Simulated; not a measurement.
TmC2

```
Tm C
1.0
     0.00000   -3.60106    0.00000
     3.60106    0.00000    0.00000
    -1.80053    1.80053    3.05741
Tm C
1 2
Cartesian
  -1.7331 -1.7932 3.0294
  0.0289 -0.0498 2.3880
  1.8088 -1.7601 0.6175
```

Space group P1; a structure from a database of computed crystals, not necessarily the ambient phase; changed on purpose from its base cell (atoms moved at random by about 0.05 A); computed pressure about 5 GPa in this cell; the SCF solution may not be the lowest one; no Hubbard U on the f states and no spin–orbit coupling; the program warned that an open shell was started evenly filled; spin-polarised.

The calculation used Kohn-Sham DFT of a periodic cell, PBE, built-in PAW.

In a PAW calculation such maps are meaningful between the atoms, not at the nuclei.

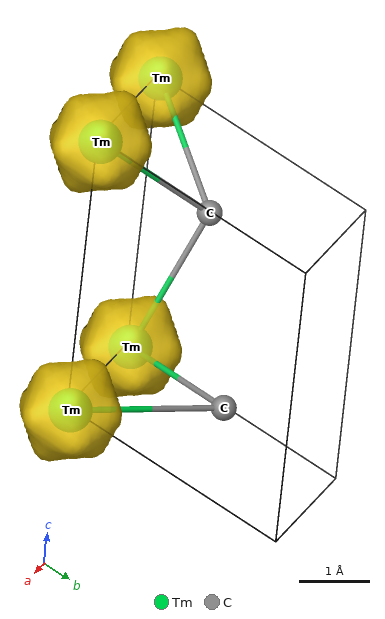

Figure 1. Isosurfaces of the magnetisation density (up minus down) at +0.1 (yellow) and −0.1 e/Å³ (cyan), seen slightly off an axis. Sticks mark near contacts.

### Which atoms carry the moments, and with what signs?

The spin density sits on Tm: +1.4 μB in one cell of 3 atoms: parallel moments, as they must be, since the calculation's own cell holds one magnetic site. The cell of the calculation (3 atoms) carries 1.4 μB of net spin moment. Only one sign reaches the isovalue.

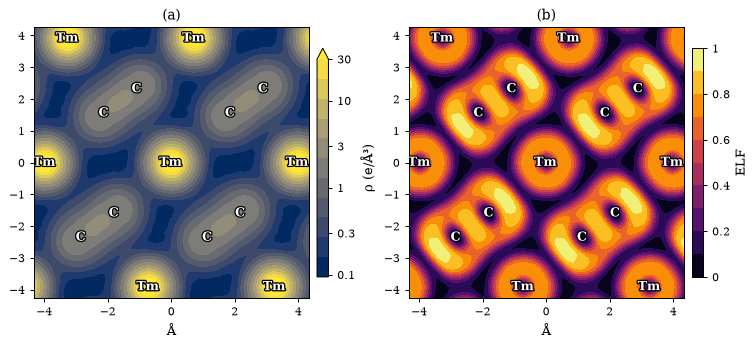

Figure 2. (a) valence pseudo-density; (b) electron localisation function on the (11̄0) plane of the conventional cell.

### Interpret the plot.

The plane passes through Tm and C nuclei.
C–C (1.29 Å): ρ at the midpoint is about 2.6 e/Å³; the ELF peaks at about 0.90 between the atoms.
Tm–C (2.41 Å): ρ at the midpoint is about 0.39 e/Å³; the ELF peaks at about 0.95 in the valence shell of C, 0.7 Å from its nucleus, and drops to about 0.15 between the two atoms: no localised pair shows between them.
Tm–C (2.56 Å): ρ is about 0.27 e/Å³ halfway; the ELF peaks at about 0.70 in the valence shell of C, 0.7 Å from its nucleus, and drops to about 0.10 between the two atoms; no localised pair shows between them.
Tm–C (2.64 Å): ρ is about 0.24 e/Å³ halfway; the ELF peaks at about 0.70 in the valence shell of C, 0.8 Å from its nucleus, and is about 0.10 at the midpoint (no shared electron pair shows on this line).
Tm–C (2.69 Å): ρ at the midpoint is about 0.22 e/Å³; the ELF peaks at about 0.70 in the valence shell of C, 0.7 Å from its nucleus, and drops to about 0.10 between the two atoms; no localised pair shows between them.
Between the atoms the lowest density in this plane is 0.09 e/Å³.
The features right at Tm lie inside the PAW spheres, where the map follows smoothed inner orbitals and isn't to be read closely.

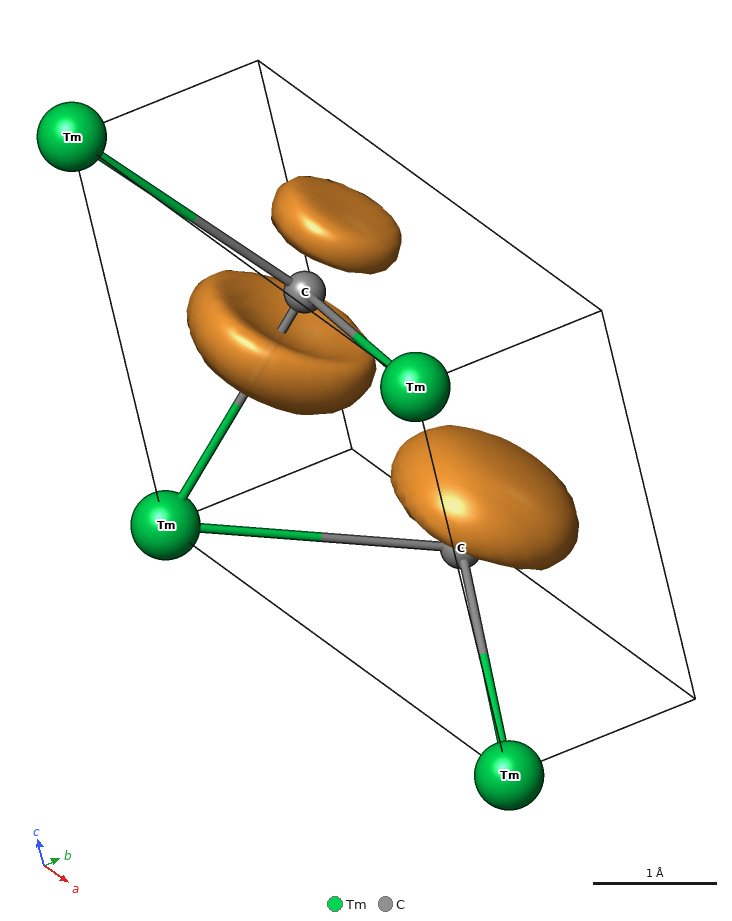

Figure 3. Isosurface of the ELF at 0.8 (orange), seen slightly off an axis. Only the valence region is drawn (cores and ρ < 0.01 e/Å³ removed). Sticks mark near contacts.

### What do the ELF domains correspond to?

The ELF exceeds this value in one region between bonded C–C atoms and two lobes of the valence shell of C pointing towards Tm, counted in one cell of 3 atoms. Regions shared between cells count once.

The PBE single point behind this (3 atoms in its input) took 4.5 min of wall time on 2 threads of Arm Neoverse V1, with a peak memory of 0.88 GiB. Command: `dft run input.yaml --threads 2 --pin off --max-ram 5120MiB --backend cpu --events-out ev --progress --plain --runs-dir out`. The host was shared with other jobs. The program was a development build.
